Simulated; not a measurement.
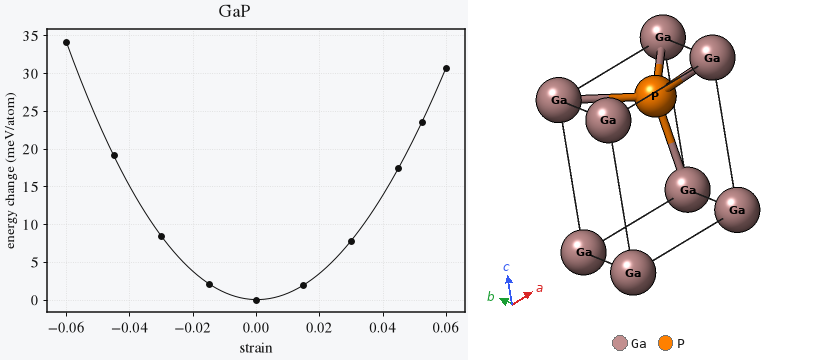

The picture above shows the energy change against strain for GaP, space group F-43m (No. 216). The cell is drawn beside the plot.

Starting cell:
```
CELL_PARAMETERS angstrom
0.00000 2.72525 2.72525
2.72525 0.00000 2.72525
2.72525 2.72525 0.00000
ATOMIC_POSITIONS crystal
Ga 0.00000 0.00000 0.00000
P 0.75000 0.75000 0.75000
```

Method: homogeneous strain of a crystal along one Voigt pattern with engineering shear, fractional coordinates fixed, by plane-wave density functional theory with PAW datasets, free energies less that of the undisturbed cell; scalar-relativistic. Level: r2SCAN, no spin polarisation.

wave cutoff 500 eV; k mesh 8×8×8; occupations Gaussian; smearing width 0.05 eV; k shift (0, 0, 0) (mesh steps); start as given; strain pattern (0, 1, 0, 0, 0, 0) (xx yy zz yz xz xy with engineering shear).

**Is the starting structure at a minimum along this coordinate?**

Yes: the energy rises on both sides of the starting structure, which is therefore a minimum along this path.

**Which elastic constant follows from the slope of the stress, and how large is it?**

The slope of stress against strain at the start, which at zero pressure is the clamped-ion constant C22, is 143 GPa.

Caveats: reference crystal is not relaxed.

Run times: 10 of the runs behind this (r2SCAN single point; inputs of 2 atoms) took 6.7 to 12 s of wall time each (median 9.6 s), on one thread of AMD EPYC (Zen 3). Launch command: `dft run input.yaml --threads 1 --pin off --max-ram 2560MiB --backend cpu --events-out ev --progress --plain --runs-dir out`. The hosts were shared with other jobs. The program was a development build.
